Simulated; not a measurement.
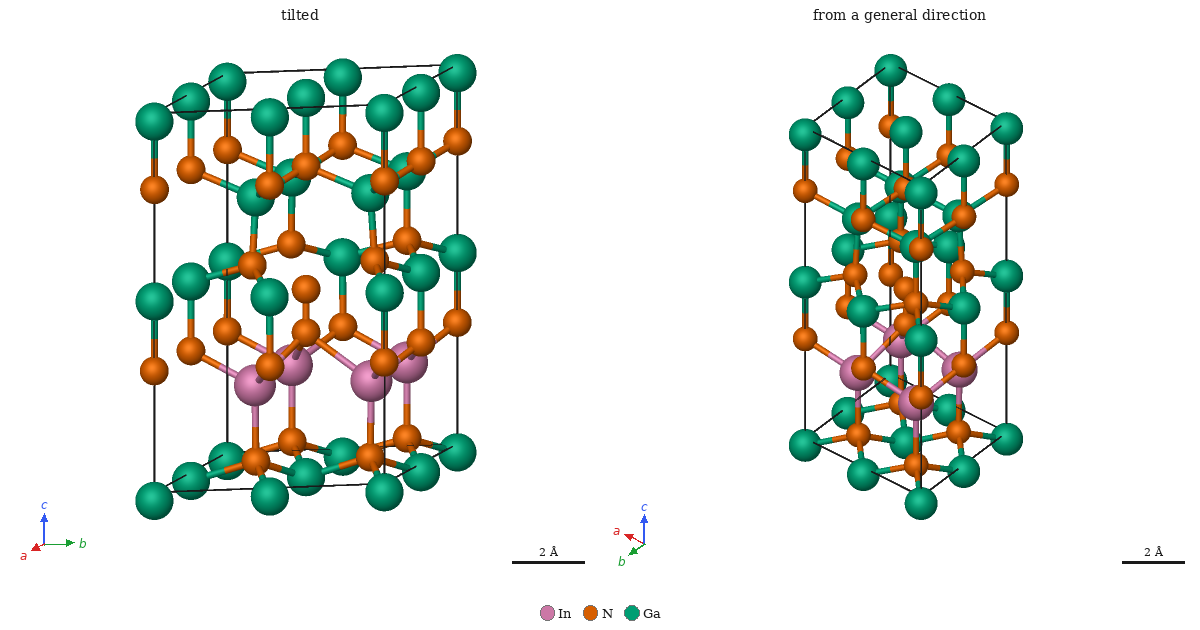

An orthographic ball-and-stick view of the structure, slightly off an axis and from a general direction. The frame is the supercell; atoms at its boundary are shown with their periodic copies. The host is InGa₃N₄, in a cell of 32 sites, and the cell is neutral.

### How does this supercell depart from the perfect host?

Nitrogen on a gallium site (an antisite). It is bonded to one N at about 1.2 Å.

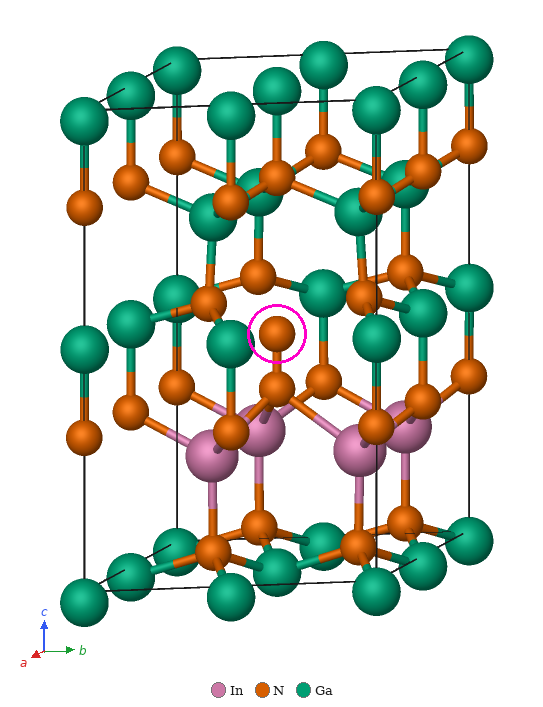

The same cell with a ring at the defect's site.

The atoms were relaxed in the host's cell with the program, DFT PBE, scalar-relativistic, plane waves, PAW.

Timing: the PBE relaxation behind this (32 atoms in its input) took 86 s (wall time) on 4 threads of Intel Xeon 6975P-C (Granite Rapids), with a peak memory of 1.7 GiB. The machine was shared with other jobs. The program was a development build.
